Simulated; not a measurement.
```
Mo Se
1.0
     1.60019    2.77161    0.00000
     0.00000    0.00000  -13.33018
    -3.20037    0.00000    0.00000
Mo Se
2 4
Direct
  0.33333 0.75004 0.80875
  0.66667 0.24996 0.19125
  0.66667 0.61860 0.47575
  0.33333 0.11852 0.52427
  0.66667 0.88148 0.47573
  0.33333 0.38140 0.52425
```

Space group P2₁/m (the run itself found P-1); a point of a scan over the structure, not its minimum; a structure from a database of computed crystals, not necessarily the ambient phase; changed on purpose from its base cell (mode 4 frozen in at -0.467 Å, strain +e along z and -e/2 along x and y +0.0467); not relaxed (largest force 0.8 eV/Å); computed without spin polarisation; PAW files of the earlier set (soft_1).

Computed with an electronic-structure code, DFT PBE+D3(BJ), scalar-relativistic, plane waves, PAW.

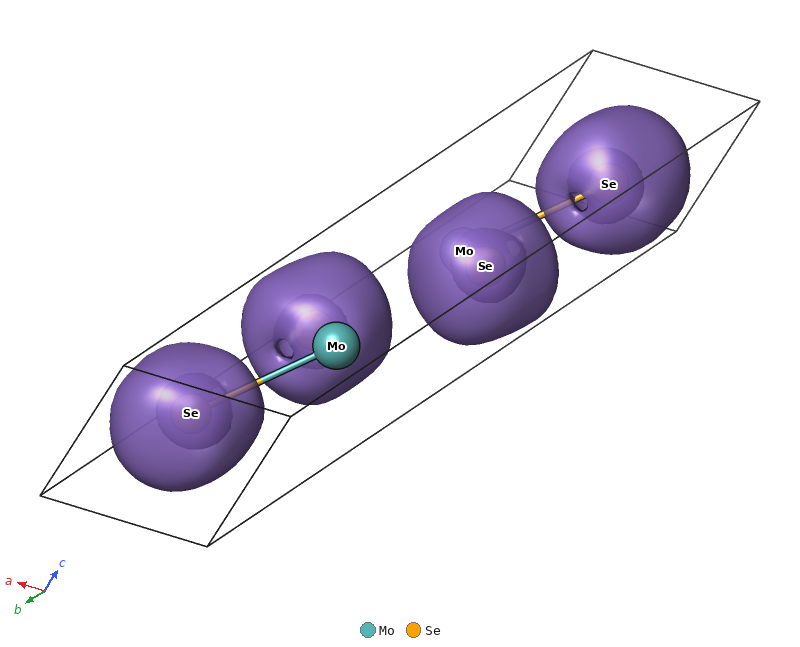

MoSe$_{2}$. Isosurface of the ELF at 0.65 (purple), seen at an oblique angle. Core shells and regions of very low density are left out. Sticks mark near contacts.

In a PAW calculation such maps are meaningful between the atoms, not at the nuclei.

Describe the localisation domains.

The ELF exceeds this value in four regions wrapped around Se (the valence shell of each), counted in one cell of 6 atoms. Regions shared between cells count once. Profiles from the grid: Mo–Se (2.55 Å): the ELF is about 0.50 at the midpoint.

Does the calculation give a band gap?

It is gapped, with a Kohn–Sham gap of 0.89 eV at the computed k-points (the band edges may lie off the mesh, which would make the gap smaller).

Run time: the PBE+D3(BJ) single point behind this (6 atoms in its input) took 44 s of wall time on 2 threads of Arm Neoverse N1, with a peak memory of 0.64 GiB. Command: `dft run input.yaml --threads 2 --pin off --max-ram 4096MiB --backend cpu --events-out ev --progress --plain --runs-dir out`. The host was shared, and the program was a development build.
